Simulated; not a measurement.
**Single-point calculation, with input and output: BaTiO3 (part 2 of 2)**

BaTiO3 (slab, 20 atoms in the cell); DFT PBEsol, scalar-relativistic, plane waves, PAW, no spin polarisation; cutoff 420 eV, 7×5×1 k-mesh, Gaussian smearing of 0.05 eV. The structure derives from an entry of the Crystallography Open Database. It belongs to a series of runs on one base structure; here: (1 1 0) slab cut from the bulk.

Geometry of the input (Å; fractional positions):
```
4.0433  0.0000  0.0000
0.0000  5.5943  0.0000
0.0000  0.0000  24.7900
O  0.4859  0.7500  0.3025
O  0.4859  0.2500  0.3025
Ba 0.0049  0.5000  0.3590
Ti 0.5201  0.0000  0.3590
O  0.9752  0.0000  0.3590
O  0.4859  0.2500  0.4154
O  0.4859  0.7500  0.4154
Ba 0.0049  0.0000  0.4718
Ti 0.5201  0.5000  0.4718
O  0.9752  0.5000  0.4718
O  0.4859  0.7500  0.5282
O  0.4859  0.2500  0.5282
Ba 0.0049  0.5000  0.5846
Ti 0.5201  0.0000  0.5846
O  0.9752  0.0000  0.5846
O  0.4859  0.2500  0.6410
O  0.4859  0.7500  0.6410
Ba 0.0049  0.0000  0.6975
Ti 0.5201  0.5000  0.6975
O  0.9752  0.5000  0.6975
```

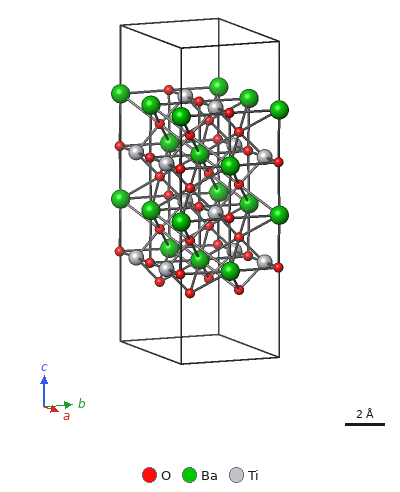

Figure 1. The structure (ball-and-stick view of the 2 × 1 repeat of the cell, with the vacuum cut short, seen slightly off an axis). An atom can appear more than once, as a periodic image.

Log, continued:
```
SCF iter   1: F=—  HF=-40099.068973 eV  |F-HF|=—  |Δ(HF+E_count)|=         —  Δρ=2.37e-2  dr2=1.73e1  ethr=1.77e-3  p=0.652 e·Å  D=2.11e-1 V/Å  ΔV_dip=-5.22 eV  dr2_dipole=1.03e1  V_vac-E_F(+/−)=3.28/8.50 eV  ⟨swp⟩=9.8  Hψ=6536  notcnv=0  defer=17
efield: sawtooth ramp at fractional position 0.9800 (placed from the atoms, in the widest stretch of the axis that holds none; the zero of the levels goes with the place), width 0.0400; the density the first Hamiltonian is built on has a dipole p = 0.652 e·Å; the dipole correction subtracts the counter field D = 2.11e-1 V/Å, which shifts the + side's vacuum level by -5.22 eV against the − side's; the planar-averaged density in the ramp window peaks in size at 5.7e-5 e/Å³
preconditioner: auto → LDOS  [metal: Δε(μ)=0.032 eV  Ē_g=10.004 eV  σ=0.050 eV  W_gap=0.35  n_scr=108 (ndim 8)  ℏωp=17.2 eV  f_vac=0.488  D(μ)=22.03/eV (n_scr^D=174)  β→1.0]
SCF iter   2: F=—  HF=-40098.994165 eV  |F-HF|=—  |Δ(HF+E_count)|=   7.48e-2  Δρ=1.99e-2  dr2=6.70e0  ethr=1.77e-3  p=0.664 e·Å  D=2.14e-1 V/Å  ΔV_dip=-5.31 eV  dr2_dipole=3.47e0  V_vac-E_F(+/−)=3.31/8.63 eV  ⟨swp⟩=2.0  Hψ=2096  notcnv=0  defer=144
SCF iter   3: F=—  HF=-40098.829666 eV  |F-HF|=—  |Δ(HF+E_count)|=   1.64e-1  Δρ=6.57e-3  dr2=9.28e-1  ethr=1.77e-3  p=0.666 e·Å  D=2.15e-1 V/Å  ΔV_dip=-5.33 eV  dr2_dipole=5.22e-1  V_vac-E_F(+/−)=3.30/8.63 eV  ⟨swp⟩=2.0  Hψ=1503  notcnv=0  defer=144
SCF iter   4: F=—  HF=-40098.845203 eV  |F-HF|=—  |Δ(HF+E_count)|=   1.55e-2  Δρ=2.02e-3  dr2=1.05e-1  ethr=5.80e-4  p=0.669 e·Å  D=2.16e-1 V/Å  ΔV_dip=-5.35 eV  dr2_dipole=5.40e-2  V_vac-E_F(+/−)=3.30/8.65 eV  ⟨swp⟩=1.7  Hψ=1080  notcnv=0  defer=144
SCF iter   5: F=—  HF=-40098.850862 eV  |F-HF|=—  |Δ(HF+E_count)|=   5.66e-3  Δρ=1.66e-3  dr2=3.27e-2  ethr=6.57e-5  p=0.673 e·Å  D=2.17e-1 V/Å  ΔV_dip=-5.38 eV  dr2_dipole=9.92e-7  V_vac-E_F(+/−)=3.29/8.67 eV  ⟨swp⟩=2.0  Hψ=1546  notcnv=0  defer=144
SCF iter   6: F=—  HF=-40098.850628 eV  |F-HF|=—  |Δ(HF+E_count)|=   2.33e-4  Δρ=1.10e-3  dr2=1.47e-2  ethr=2.04e-5  p=0.675 e·Å  D=2.18e-1 V/Å  ΔV_dip=-5.40 eV  dr2_dipole=1.80e-4  V_vac-E_F(+/−)=3.28/8.69 eV  ⟨swp⟩=2.0  Hψ=1370  notcnv=0  defer=144
SCF iter   7: F=—  HF=-40098.848968 eV  |F-HF|=—  |Δ(HF+E_count)|=   1.66e-3  Δρ=7.09e-4  dr2=9.00e-3  ethr=9.20e-6  p=0.678 e·Å  D=2.19e-1 V/Å  ΔV_dip=-5.43 eV  dr2_dipole=2.41e-3  V_vac-E_F(+/−)=3.28/8.71 eV  ⟨swp⟩=1.9  Hψ=1326  notcnv=0  defer=144
SCF iter   8: F=—  HF=-40098.849597 eV  |F-HF|=—  |Δ(HF+E_count)|=   6.29e-4  Δρ=6.03e-4  dr2=4.28e-3  ethr=5.63e-6  p=0.679 e·Å  D=2.19e-1 V/Å  ΔV_dip=-5.43 eV  dr2_dipole=1.00e-3  V_vac-E_F(+/−)=3.28/8.71 eV  ⟨swp⟩=1.8  Hψ=1204  notcnv=0  defer=144
SCF iter   9: F=—  HF=-40098.849564 eV  |F-HF|=—  |Δ(HF+E_count)|=   3.28e-5  Δρ=2.40e-4  dr2=4.09e-4  ethr=2.68e-6  p=0.678 e·Å  D=2.19e-1 V/Å  ΔV_dip=-5.43 eV  dr2_dipole=1.48e-5  V_vac-E_F(+/−)=3.28/8.71 eV  ⟨swp⟩=1.3  Hψ=1212  notcnv=0  defer=144
SCF iter  10: F=—  HF=-40098.849665 eV  |F-HF|=—  |Δ(HF+E_count)|=   1.01e-4  Δρ=1.67e-4  dr2=1.20e-4  ethr=2.55e-7  p=0.678 e·Å  D=2.19e-1 V/Å  ΔV_dip=-5.42 eV  dr2_dipole=5.90e-7  V_vac-E_F(+/−)=3.29/8.71 eV  ⟨swp⟩=2.0  Hψ=1552  notcnv=0  defer=144
SCF iter  11: F=—  HF=-40098.849665 eV  |F-HF|=—  |Δ(HF+E_count)|=   1.56e-7  Δρ=1.05e-4  dr2=1.43e-4  ethr=7.49e-8  p=0.677 e·Å  D=2.19e-1 V/Å  ΔV_dip=-5.42 eV  dr2_dipole=5.01e-5  V_vac-E_F(+/−)=3.29/8.71 eV  ⟨swp⟩=2.0  Hψ=1595  notcnv=0  defer=144
SCF iter  12: F=—  HF=-40098.849671 eV  |F-HF|=—  |Δ(HF+E_count)|=   5.30e-6  Δρ=3.06e-5  dr2=9.58e-6  ethr=7.49e-8  p=0.677 e·Å  D=2.18e-1 V/Å  ΔV_dip=-5.42 eV  dr2_dipole=8.99e-7  V_vac-E_F(+/−)=3.29/8.70 eV  ⟨swp⟩=1.3  Hψ=1058  notcnv=0  defer=144
SCF iter  13: F=—  HF=-40098.849593 eV  |F-HF|=—  |Δ(HF+E_count)|=   7.79e-5  Δρ=1.55e-5  dr2=3.74e-6  ethr=5.99e-9  p=0.677 e·Å  D=2.18e-1 V/Å  ΔV_dip=-5.42 eV  dr2_dipole=9.37e-7  V_vac-E_F(+/−)=3.29/8.70 eV  ⟨swp⟩=2.1  Hψ=1992  notcnv=0  defer=144
SCF iter  14: F=—  HF=-40098.849594 eV  |F-HF|=—  |Δ(HF+E_count)|=   9.55e-7  Δρ=9.18e-6  dr2=6.32e-7  ethr=2.34e-9  p=0.677 e·Å  D=2.18e-1 V/Å  ΔV_dip=-5.41 eV  dr2_dipole=7.37e-9  V_vac-E_F(+/−)=3.29/8.70 eV  ⟨swp⟩=2.0  Hψ=1473  notcnv=0  defer=144
SCF iter  15: F=—  HF=-40098.849594 eV  |F-HF|=—  |Δ(HF+E_count)|=   1.55e-8  Δρ=4.43e-6  dr2=2.12e-7  ethr=3.95e-10  p=0.677 e·Å  D=2.18e-1 V/Å  ΔV_dip=-5.41 eV  dr2_dipole=3.14e-8  V_vac-E_F(+/−)=3.29/8.70 eV  ⟨swp⟩=3.0  Hψ=2141  notcnv=0  defer=144
SCF iter  16: F=-40098.849594 eV  HF=-40098.849594 eV  |F-HF|=1.97e-8  |Δ(HF+E_count)|=   2.85e-7  Δρ=1.80e-6  dr2=6.49e-8  ethr=6.25e-11  p=0.677 e·Å  D=2.18e-1 V/Å  ΔV_dip=-5.41 eV  dr2_dipole=1.96e-8  V_vac-E_F(+/−)=3.29/8.70 eV  ⟨swp⟩=16.2  Hψ=6763  notcnv=0
WARN: efield: at this solve's end the planar-averaged density reaches 1.11e-5 e/Å³ inside the ramp window [0.9397, 0.0603] (bound 1e-5 e/Å³), and -1.41e-6 e/Å³ on another of its planes; the window's nearer edge stands 6.00 Å from this solve's nearest atom along the axis. Its work functions, free energy, forces, stress, dipole, levels and responses can be off, and this figure does not tell by how much. A short vacuum, a low `basis.ecutwfc` or `basis.ecutrho_ratio` and negative occupations (`scf.occupations.method`) can put density there. See the manual's quickstart, § The vacuum guard
SCF 1 converged in 16 iterations: F = -40098.849594 eV  dr2 = 6.49e-8
  greatest PAW one-centre occupation: 0.999 electrons in one spin orbital (limit 2), on the Ti atom at site 8 (counted from 0), in its partial waves of l = 0
SCF converged after 16 iterations
Free energy (F): -40098.849594 eV
Harris-Foulkes:  -40098.849594 eV  (|F-HF|=1.97e-8)
Internal energy: -40098.819000 eV  (E = F + TS)
E sigma→0 (E₀):  -40098.834297 eV
Entropy (-TS):   -0.030594 eV (-1.530 meV/atom)
Fermi energy:    2.041316 eV
Dipole field:    D = 0.218302 V/Å  (p = 0.676478 e·Å, saw-weighted, corrected)
Work function:   Φ+ = 3.2911 eV   Φ− = 8.7031 eV
Levels:          The Fermi level and band energies are counted from a zero that moves with the ramp; work functions are not
Vacuum region:   at the solve's end the planar-averaged density reaches 1.11e-5 e/Å³ inside the ramp window [0.9397, 0.0603] (bound 1e-5 e/Å³), and -1.41e-6 e/Å³ on another of its planes
--- Per-component energies (eV) ---
  E_band       = -2061.832961
  E_kinetic    = 3858.341088
  E_local      = -136761.340552  (includes V_loc(G=0)·N_el)
  E_nonlocal   = 835.110130
  E_hartree    = 66708.001815
  E_xc         = -1935.776374
  E_vxc        = -2159.910557  (∫ρ·V_xc dr)
  E_paw        = -26467.930116  (= ΣΔE_a)
  E_vpaw       = -1240.498730  (= ΣTr[D̂ρ^β])
  E_aug_tail   = 0.029369  (compensation charges beyond the density's cutoff)
  E_efield     = 0.073838  (sawtooth field / dipole correction)
  E_vefield    = -9.622245  (∫n·V_field dr)
  E_ewald      = 53663.085077
  E_core_change = 1.586725  (= ΣΔE_core)
  E_smearing   = -0.030594  (= −TS)
  E_closure    = -0.000000  (closes the sum)
  Σ components = -40098.849594   (vs F -40098.849594, Δ=0.00e0)
--- Forces (eV/Å), atoms counted from 1 ---
  atom   1  O     -0.05260215     0.96028370     1.62996937
  atom   2  O     -0.05260215    -0.96028370     1.62996937
  atom   3  Ba    -0.02250272     0.00000000    -2.08940689
  atom   4  Ti    -0.13577092     0.00000000    -3.62437779
  atom   5  O      0.32151806     0.00000000     0.98674375
  atom   6  O     -0.00066292     0.75485479     1.44307071
  atom   7  O     -0.00066292    -0.75485479     1.44307071
  atom   8  Ba    -0.00485689     0.00000000    -0.92085320
  atom   9  Ti    -0.10480777     0.00000000    -2.34285553
  atom  10  O      0.11799898     0.00000000     0.62833157
  atom  11  O      0.01037398     0.51089929     1.29137254
  atom  12  O      0.01037398    -0.51089929     1.29137254
  atom  13  Ba    -0.02552361     0.00000000    -1.02643200
  atom  14  Ti    -0.28234474     0.00000000    -2.46660177
  atom  15  O      0.28478717     0.00000000     0.90947599
  atom  16  O     -0.09910411     0.38184466     2.03227076
  atom  17  O     -0.09910411    -0.38184466     2.03227076
  atom  18  Ba     0.00795632     0.00000000    -0.84073709
  atom  19  Ti    -0.00590047     0.00000000    -3.30924731
  atom  20  O      0.13345850     0.00000000     1.30259918
  max |Σ_I F_I| component: 2.15e-5 eV/Å
--- Stress (GPa, compression-positive) ---
       -0.271312       0.000000      -0.035001
        0.000000      -1.052274       0.000000
       -0.035001       0.000000      -1.995717
  P = ⅓ Tr σ = -1.1064 GPa (-11.064 kbar)
--- Band table (eV; the first three rows and the last of 12) ---
  k-point 0: bands = ["-56.0937", "-55.7365", "-54.8958", "-53.5946", "-32.5929", "-32.5141", "-32.4372", "-32.1733", "-32.1355", "-32.1354", "-31.3287", "-31.2803", "-31.2780", "-30.0235", "-29.9892", "-29.9883", "-26.1331", "-24.4290", "-23.4092", "-22.4941", "-17.3047", "-16.9406", "-16.7017", "-16.3398", "-15.8417", "-15.4785", "-15.3146", "-14.8446", "-14.5521", "-14.1459", "-13.3033", "-13.0337", "-11.4628", "-11.2643", "-11.1885", "-9.7889", "-9.6161", "-9.5826", "-8.7715", "-8.5901", "-8.5566", "-7.7642", "-7.6066", "-7.6017", "-4.1393", "-3.8810", "-3.6696", "-3.0946", "-2.8970", "-2.8578", "-2.4325", "-2.4063", "-2.2768", "-2.1792", "-2.0735", "-2.0604", "-1.7258", "-1.6034", "-1.4218", "-1.3847", "-1.2613", "-1.1011", "-0.9571", "-0.8608", "-0.8465", "-0.4835", "-0.2157", "-0.1432", "0.0516", "0.1688", "0.3216", "0.4357", "0.8304", "0.8882", "0.9411", "1.4787", "1.4970", "1.6166", "1.7878", "1.7959", "1.9828", "2.0598", "2.3346", "2.4334", "2.7700", "3.1505", "3.3349", "3.4509", "3.9303", "4.0991", "4.1894", "4.2832", "4.4621", "4.8326", "5.0210", "5.3108", "5.4735", "5.6394", "5.8202", "5.8787"]
  k-point 1: bands = ["-56.0937", "-55.7365", "-54.8958", "-53.5946", "-32.5929", "-32.5146", "-32.4372", "-32.1733", "-32.1358", "-32.1355", "-31.3287", "-31.2802", "-31.2784", "-30.0235", "-29.9891", "-29.9886", "-26.1291", "-24.4238", "-23.4045", "-22.4908", "-17.3550", "-17.0122", "-16.6797", "-16.3357", "-15.8862", "-15.4957", "-15.2855", "-14.8650", "-14.5546", "-14.1443", "-13.2712", "-13.0423", "-11.3366", "-11.2583", "-11.1876", "-9.6725", "-9.6123", "-9.5830", "-8.6544", "-8.5871", "-8.5578", "-7.6534", "-7.6044", "-7.6032", "-4.0700", "-3.7379", "-3.7101", "-3.0987", "-2.9291", "-2.7756", "-2.5546", "-2.4063", "-2.3795", "-2.1482", "-2.0810", "-2.0231", "-1.7340", "-1.6974", "-1.6462", "-1.4801", "-1.3108", "-1.1242", "-0.9915", "-0.9081", "-0.8032", "-0.6196", "-0.4318", "-0.2035", "-0.0152", "0.1383", "0.2499", "0.4556", "0.5942", "0.6415", "0.9630", "1.3419", "1.5601", "1.7082", "1.7392", "1.7799", "1.9300", "2.1319", "2.2125", "2.4289", "2.8192", "3.2043", "3.2742", "3.5871", "4.0567", "4.1722", "4.2151", "4.2854", "4.5378", "4.8140", "5.0576", "5.5036", "5.6020", "5.6614", "5.7643", "5.8978"]
  k-point 2: bands = ["-56.0937", "-55.7365", "-54.8958", "-53.5946", "-32.5930", "-32.5153", "-32.4372", "-32.1733", "-32.1363", "-32.1353", "-31.3287", "-31.2802", "-31.2789", "-30.0235", "-29.9892", "-29.9890", "-26.1228", "-24.4154", "-23.3968", "-22.4855", "-17.4373", "-17.0968", "-16.6697", "-16.3308", "-15.9546", "-15.5075", "-15.2590", "-14.8971", "-14.5568", "-14.1419", "-13.2015", "-13.0769", "-11.2488", "-11.1895", "-11.1202", "-9.6071", "-9.5908", "-9.4651", "-8.5814", "-8.5672", "-8.4471", "-7.6225", "-7.5985", "-7.4505", "-3.9891", "-3.8121", "-3.2432", "-3.1021", "-2.9868", "-2.8738", "-2.7783", "-2.5197", "-2.4648", "-2.3436", "-2.0484", "-1.9628", "-1.8702", "-1.7870", "-1.6676", "-1.6349", "-1.3220", "-1.2819", "-0.9898", "-0.9481", "-0.8514", "-0.7620", "-0.5352", "-0.4090", "-0.2426", "0.0108", "0.1084", "0.2214", "0.4404", "0.5769", "1.0361", "1.2234", "1.5705", "1.6892", "1.7033", "1.7733", "1.8623", "2.0029", "2.3204", "2.4519", "2.8415", "3.1886", "3.2932", "3.6572", "4.1266", "4.1848", "4.2533", "4.5248", "4.6226", "4.6551", "5.1461", "5.4523", "5.6607", "5.8648", "5.9577", "6.0095"]
  k-point 11: bands = ["-56.0929", "-55.7358", "-54.8951", "-53.5938", "-32.6122", "-32.5123", "-32.4660", "-32.2199", "-32.1336", "-32.1328", "-31.3733", "-31.2787", "-31.2763", "-30.0683", "-29.9878", "-29.9865", "-26.0668", "-24.3403", "-23.3220", "-22.4126", "-17.0125", "-16.8611", "-16.7397", "-16.0433", "-15.7649", "-15.5538", "-15.0622", "-14.8086", "-14.6193", "-13.8535", "-13.3003", "-13.0749", "-11.5756", "-11.3186", "-11.1659", "-9.8293", "-9.7862", "-9.6298", "-8.7915", "-8.7499", "-8.6111", "-7.7920", "-7.7722", "-7.5991", "-4.6131", "-4.1066", "-3.9305", "-3.7882", "-3.7488", "-3.5795", "-3.0692", "-2.9797", "-2.8627", "-2.8216", "-2.5908", "-2.4275", "-2.3176", "-2.1963", "-1.9388", "-1.6889", "-1.5580", "-1.2788", "-1.2178", "-1.1887", "-1.0750", "-0.9644", "-0.7907", "-0.6380", "-0.4793", "-0.0622", "0.0282", "0.2405", "0.8160", "0.9406", "0.9832", "1.1878", "1.6654", "1.8035", "2.0061", "2.0858", "2.1994", "2.4553", "2.5461", "3.4527", "3.5766", "3.8369", "4.0851", "4.1424", "4.7244", "4.7721", "5.0045", "5.0293", "5.3141", "5.5402", "6.0306", "6.0805", "6.2871", "6.3406", "6.6553", "6.9306"]
```

Summary:

```tsv
quantity	value
outcome	converged
electrons treated	160
free energy	−40098.8496 eV
work function, top face	3.29 eV
work function, bottom face	8.70 eV
Fermi energy	2.041 eV
gap on the k-point mesh	none (metallic)
work function (upper face)	3.29 eV
largest force (length of the vector)	3.627 eV/Å
hardware	2 threads of Intel Xeon (Granite Rapids), 32 GiB of memory available, shared host
wall time	29 s (CPU time 56 s)
peak memory	1.3 GiB
```

Notes:

Warnings of the run: the density in the vacuum is higher than it should be, so vacuum levels may be off.
